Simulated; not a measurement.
**Band-structure calculation of MoSe$_{2}$**

MoSe$_{2}$ (R3m, 3 atoms in the cell), computed with DFT, PBE, plane waves, PAW, no spin polarisation.

The structure derives from a Materials Project entry. The geometry comes from this level: r2scan-rvv10 (a point of a series of strains). It belongs to a series of runs on one base structure; here: biaxial_xy strain +1.8%. Figures and captions count atoms from 1; the log counts them from 0 in places.

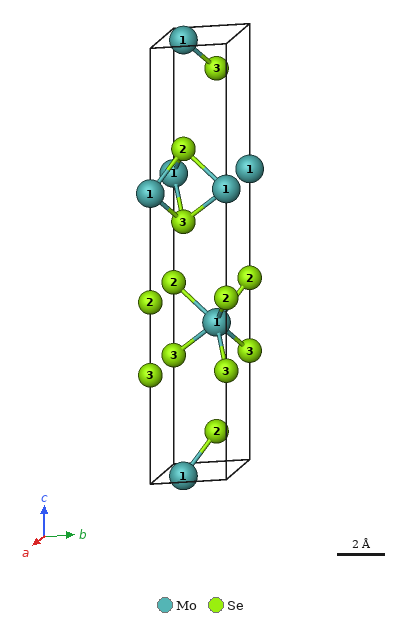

Figure 1. The structure as given in the input (ball-and-stick view of the cell 3 times as large as that of the calculation, set on its symmetry axes, seen slightly off an axis; atoms are numbered from 1 in the order of the input). Near neighbours in the crystal (not all of them lie inside the picture): Mo has 6 Se at 2.54 Å; Se has 3 Mo at 2.54 Å.

**Input file**
```yaml
crystal:
  lattice:
    - [1.6840960928, 0.9723133325, 6.5331553473]
    - [-1.6840960928, 0.9723133325, 6.5331553473]
    - [0.0, -1.944626665, 6.5331553473]
  atoms:
    - { symbol: Mo, position: [0.6667957795, 0.6667957795, 0.6667957795] }
    - { symbol: Se, position: [0.4169795219, 0.4169795219, 0.4169795219] }
    - { symbol: Se, position: [0.2498916986, 0.2498916986, 0.2498916986] }
kpoints:
  mp_grid: { grid: [10, 10, 10] }
  band_path:
    path:
      - [0.0, 0.0, 0.0]
      - [-0.5, -0.5, -0.5]
      - [-0.5, -0.1809127138, -0.8190872862]
      - [-0.1809127138, 0.1809127138, -0.5]
      - [0.0, 0.0, -0.5]
      - [0.0, 0.3404563569, -0.3404563569]
      - [-0.3404563569, 0.0, -0.6595436431]
      - [-0.5, 0.0, -0.5]
      - [-0.1628214424, 0.1628214424, -0.5]
      - [0.132812, 0.466146, -0.197917]
    npoints: 1
hamiltonian:
  xc: pbe
scf:
  occupations: { method: fermi_dirac, width: 0.02 }
  n_extra_bands: 4
output:
  forces: true
  stress: true
  eigenvalues: true
```

Run on 4 threads of Arm Neoverse N1, 16 GiB of memory available, shared host.

Launch command:
```bash
dft run input.yaml --threads 4 --pin off --max-ram 3686MiB --backend cpu --events-out ev --progress --plain --runs-dir out
```

**Log**
```
basis.fft_grid_basis auto: the FFT boxes are laid along the combinations [[1, 0, -1], [0, 1, -1], [0, 0, 1]] of the cell's own vectors, 3.368, 3.368 and 6.816 Å long. The dense box has 24×24×48 points. Along the cell's own vectors, as sized, it would have 48×48×48, 4.00 times as many. Of the 6 symmetry operations that the crystal satisfies within crystal.symmetry.tolerance (time reversal apart; of a slab, those that keep its plane) the dense box along the cell's own vectors carries 6, and the one as laid loses 4 of those. basis.fft_grid_basis: typed keeps the cell's own vectors: state it where this run's energies or levels are differenced outside the engine with another run's, or held beside a run that keeps those vectors.
scf.n_extra_bands = 4 over 23 filled bands (N_el = 46.0): the run solves 27 bands
Engine: dft, aarch64-unknown-linux-gnu
Pseudopotentials: kind: paw
Pseudopotential: Mo, paw, valence charge 14, recommended cutoff 420 eV (normal), Mo.paw
Pseudopotential: Se, paw, valence charge 16, recommended cutoff 420 eV (normal), Se.paw
Functional definition: PBE
  parameter kappa = 0.804
  parameter beta = 0.06672455060314922
  exchange = pbe_x(kappa = kappa, mu = beta*pi^2/3)
  correlation = pbe_c(beta = beta)
Crystal: 3 atoms, lattice volume = 64.187 Å³
Basis set: ecut = 420 eV, 1263 PW (Γ), FFT grids on a1−a3, a2−a3, a3, exchange–correlation on 48×48×96 points (8 copies of the dense FFT grid, shifted against one another)
Bands: 27, of which v1, the nominal top of the filled ones, is band 23 counted from 1 (22 counted from 0)
Symmetry: 6 space group operations
Space group: R3m (ITA 160), of the structure as read, at distance tolerance 4.0e-5 Å
k-points: 116 of 1000 (time reversal used)
Non-local potential: Mo, projectors of the file, l = 0: 3, l = 1: 2, l = 2: 2, l = 3: 1
Non-local potential: Se, projectors of the file, l = 0: 2, l = 1: 2, l = 2: 3, l = 3: 1
PAW form: soft (Blöchl's): semilocal exchange-correlation on the pseudo side does not see the compensation charge
PAW one-centre angular grid: Mo, 590 points (default); XC on 64 Gauss nodes
PAW one-centre angular grid: Se, 590 points (default); XC on 64 Gauss nodes
Initial density: superposition of atomic densities (neutral atoms: chi_scale 0, normalization atom), corrected by the library's trained network
Initial wavefunctions: pseudopotential atomic-orbital guess
Functional: x = pbe(κ = 0.804, μ = 0.2195149727645171), c = pbe(β = 0.06672455060314922)
SCF iter   1: F=—  HF=-15896.180688 eV  |F-HF|=—  |Δ(HF+E_count)|=         —  Δρ=4.61e-3  dr2=4.24e-3  ethr=1.77e-3  ⟨swp⟩=6.3  Hψ=12588  notcnv=0
preconditioner: auto → Resta (q_TF=auto, 2.581 Å⁻¹)  ε∞=7.7  [insulator: Δε(μ)=0.864 eV  Ē_g=7.597 eV  σ=0.020 eV  W_gap=1.00  n_scr=22 (ndim 8)  ℏωp=19.7 eV  f_vac=0.071  D(μ)=0.00/eV (n_scr^D=0)  ε∞_Penn≈7.7]
SCF iter   2: F=—  HF=-15896.185448 eV  |F-HF|=—  |Δ(HF+E_count)|=   4.76e-3  Δρ=2.67e-3  dr2=1.26e-3  ethr=9.22e-6  ⟨swp⟩=2.1  Hψ=5601  notcnv=0
SCF iter   3: F=—  HF=-15896.187490 eV  |F-HF|=—  |Δ(HF+E_count)|=   2.04e-3  Δρ=9.14e-4  dr2=8.97e-4  ethr=2.74e-6  ⟨swp⟩=2.0  Hψ=4640  notcnv=0
SCF iter   4: F=—  HF=-15896.187487 eV  |F-HF|=—  |Δ(HF+E_count)|=   2.70e-6  Δρ=1.13e-4  dr2=4.20e-6  ethr=1.95e-6  ⟨swp⟩=2.2  Hψ=3656  notcnv=0
SCF iter   5: F=—  HF=-15896.187494 eV  |F-HF|=—  |Δ(HF+E_count)|=   6.69e-6  Δρ=3.79e-5  dr2=7.43e-7  ethr=9.13e-9  ⟨swp⟩=2.2  Hψ=5626  notcnv=0
SCF iter   6: F=—  HF=-15896.187495 eV  |F-HF|=—  |Δ(HF+E_count)|=   9.03e-7  Δρ=1.08e-5  dr2=1.23e-7  ethr=1.62e-9  ⟨swp⟩=2.0  Hψ=5585  notcnv=0
SCF iter   7: F=-15896.187495 eV  HF=-15896.187495 eV  |F-HF|=1.23e-8  |Δ(HF+E_count)|=   1.43e-8  Δρ=4.86e-6  dr2=2.53e-8  ethr=2.17e-10  ⟨swp⟩=4.0  Hψ=11481  notcnv=0
SCF 1 converged in 7 iterations: F = -15896.187495 eV  dr2 = 2.53e-8
  greatest PAW one-centre occupation: 1.000 electrons in one spin orbital (limit 2), on the Se atom at site 2 (counted from 0), in its partial waves of l = 2
```

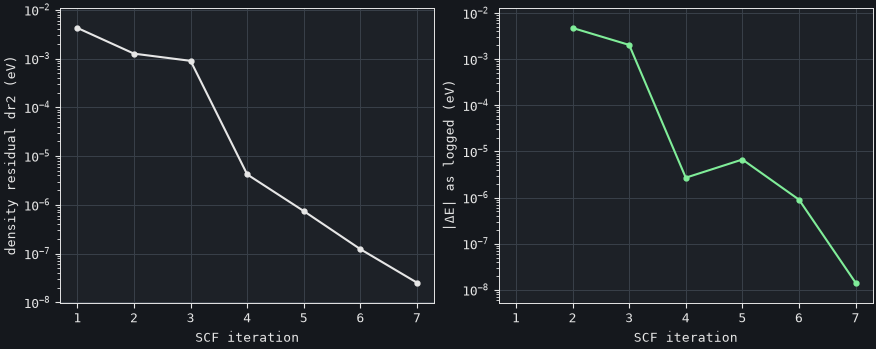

Figure 2. Convergence of the self-consistent field: density residual dr2 and size of the energy change against the SCF iteration. The residual falls at every step.

```
NSCF: frozen V_eff on 10 k-points
SCF converged after 7 iterations
Free energy (F): -15896.187495 eV
Harris-Foulkes:  -15896.187495 eV  (|F-HF|=1.23e-8)
Internal energy: -15896.187495 eV  (E = F + TS)
E sigma→0 (E₀):  -15896.187495 eV
Fermi energy:    11.954105 eV
--- Per-component energies (eV) ---
  E_band       = -858.102793
  E_kinetic    = 677.829079
  E_local      = -6194.808505  (includes V_loc(G=0)·N_el)
  E_nonlocal   = -1047.809177
  E_hartree    = 2919.528506
  E_xc         = -392.137868
  E_vxc        = -425.713193  (∫ρ·V_xc dr)
  E_paw        = -7024.218390  (= ΣΔE_a)
  E_vpaw       = 293.347939  (= ΣTr[D̂ρ^β])
  E_aug_tail   = -0.001141  (compensation charges beyond the density's cutoff)
  E_ewald      = -4834.569998
  E_smearing   = -0.000000  (= −TS)
  E_closure    = -0.000000  (closes the sum)
  Σ components = -15896.187495   (vs F -15896.187495, Δ=0.00e0)
--- Forces (eV/Å), atoms counted from 1 ---
  atom   1  Mo    -0.00000000    -0.00000000    -0.00162817
  atom   2  Se     0.00000000    -0.00000000     0.17636833
  atom   3  Se     0.00000000     0.00000000    -0.17477258
  max |Σ_I F_I| component: 3.24e-5 eV/Å
--- Stress (GPa, compression-positive) ---
       -1.693270       0.000000       0.000000
        0.000000      -1.693270      -0.000000
        0.000000      -0.000000       2.919602
  P = ⅓ Tr σ = -0.1556 GPa (-1.556 kbar)
--- Band table (eV; the first three rows and the last of 116) ---
  k-point 0: bands = ["-49.8025", "-36.3098", "-36.3098", "-36.3076", "-36.3076", "-36.2722", "-36.2722", "-36.2687", "-36.2687", "-36.2570", "-36.2523", "-23.9179", "-23.8034", "-23.8034", "-3.1513", "-1.8182", "5.2610", "8.7784", "8.7784", "9.7393", "9.7393", "10.6307", "10.7344", "13.7118", "13.7118", "14.1183", "14.1183"]
  k-point 1: bands = ["-49.8008", "-36.3098", "-36.3095", "-36.3076", "-36.3073", "-36.2723", "-36.2723", "-36.2688", "-36.2687", "-36.2569", "-36.2521", "-23.9135", "-23.8238", "-23.8080", "-3.0239", "-1.7630", "5.4235", "8.4564", "8.9069", "9.2822", "9.5308", "10.5902", "10.8868", "13.5094", "13.5478", "13.8805", "13.9597"]
  k-point 2: bands = ["-49.7965", "-36.3097", "-36.3087", "-36.3075", "-36.3065", "-36.2725", "-36.2724", "-36.2690", "-36.2688", "-36.2565", "-36.2517", "-23.9019", "-23.8767", "-23.8201", "-2.6683", "-1.6096", "5.8352", "7.7209", "8.4478", "9.0719", "9.2600", "10.4267", "10.5715", "12.8287", "13.5204", "13.7132", "14.2975"]
  k-point 115: bands = ["-49.8025", "-36.3098", "-36.3098", "-36.3076", "-36.3076", "-36.2723", "-36.2723", "-36.2686", "-36.2686", "-36.2569", "-36.2524", "-23.9180", "-23.8034", "-23.8034", "-2.9323", "-2.1560", "6.2263", "8.4624", "8.7619", "8.7619", "9.7668", "9.7668", "11.5538", "13.8177", "13.8177", "13.9838", "13.9838"]
```

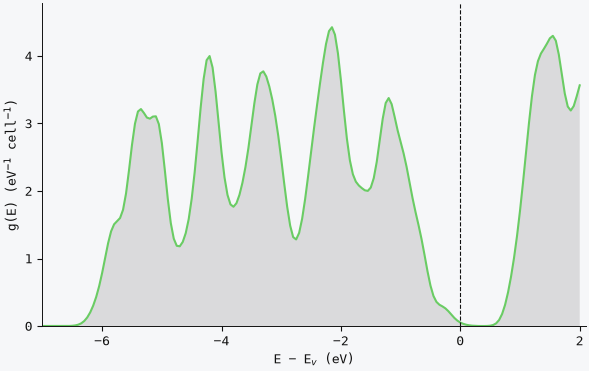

Figure 3. Density of states (the curve is built from the levels of the k mesh with Gaussians 0.3 eV wide, which also blur the band edges), with energies from the valence-band top. There is a gap of 0.86 eV on the k-point mesh. The curves stop near 1.6 eV above the Fermi level, where the computed bands end. Small ripples come from the finite k-point mesh.

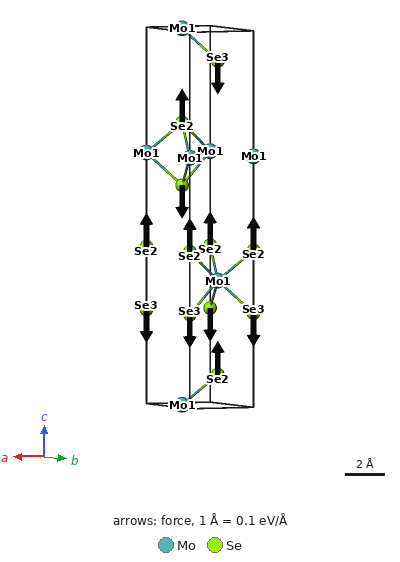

Figure 4. Forces on the atoms as black arrows (ball-and-stick view of the cell 3 times as large as that of the calculation, set on its symmetry axes, seen at an oblique angle; atoms are numbered from 1 in the order of the input); the smallest are left out. The largest act on Se2, Se3 (0.18 eV/Å). The geometry is not a stationary point of this energy.

**Summary**

- outcome: converged
- space group (tolerance 0.01 Å): R3m (160)
- electrons treated: 46
- free energy: −15896.1875 eV
- Fermi energy: 11.954 eV
- gap on the k-point mesh: 0.86 eV
- pressure: −0.16 GPa
- largest force (length of the vector): 0.176 eV/Å
- wall time: 8.5 s (CPU time 33 s)
- peak memory: 0.45 GiB
